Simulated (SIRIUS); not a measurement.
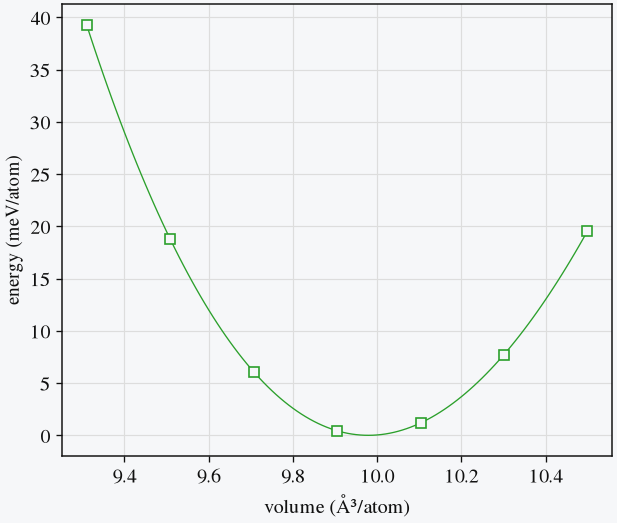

Plotted: energy against volume for HfB₂, space group P6/mmm (No. 191).

Starting cell:
```
CELL_PARAMETERS angstrom
3.14000 0.00000 0.00000
-1.57000 2.71932 0.00000
0.00000 0.00000 3.48000
ATOMIC_POSITIONS crystal
Hf 0.00000 0.00000 0.00000
B 0.66667 0.33333 0.50000
B 0.33333 0.66667 0.50000
```

Method: plane-wave DFT, no spin polarisation; energies at scaled volumes of the given cell, shape and fractions fixed, counted from the fit's minimum, third-order Birch-Murnaghan fit (SIRIUS 7.10.0). Level: PBE.

| setting | value |
| --- | --- |
| k mesh | 5×5×4 |
| occupations | Fermi–Dirac |
| smearing width | 0.05 eV |
| potentials | sssp pbe 1.3.0 efficiency |
| wave cutoff | 827.8 eV |
| density cutoff | 6645 eV |

From this curve and the settings, what does the calculation give for the pressure at the same points?

The pressure falls from 19.81 GPa at volume 9.31 Å³/atom to −11.63 GPa at 10.50 Å³/atom, and changes sign near 9.98 Å³/atom.

```json
{"volume (Å³/atom)": "9.31", "pressure (GPa)": "19.81"}
{"volume (Å³/atom)": "9.51", "pressure (GPa)": "13.22"}
{"volume (Å³/atom)": "9.71", "pressure (GPa)": "7.24"}
{"volume (Å³/atom)": "9.90", "pressure (GPa)": "1.81"}
{"volume (Å³/atom)": "10.10", "pressure (GPa)": "-3.11"}
{"volume (Å³/atom)": "10.30", "pressure (GPa)": "-7.58"}
{"volume (Å³/atom)": "10.50", "pressure (GPa)": "-11.63"}
```

Limits of the calculation: coarse k mesh; the atomic fractions, and in a volume scan the shape, are frozen while scaling, which makes layered, chain and framework solids too stiff.

Time and hardware: the SIRIUS run behind this (3 atoms in its input) took 67 s of wall time on one thread of Arm Neoverse V2. The host was shared with other jobs, which can slow a run.
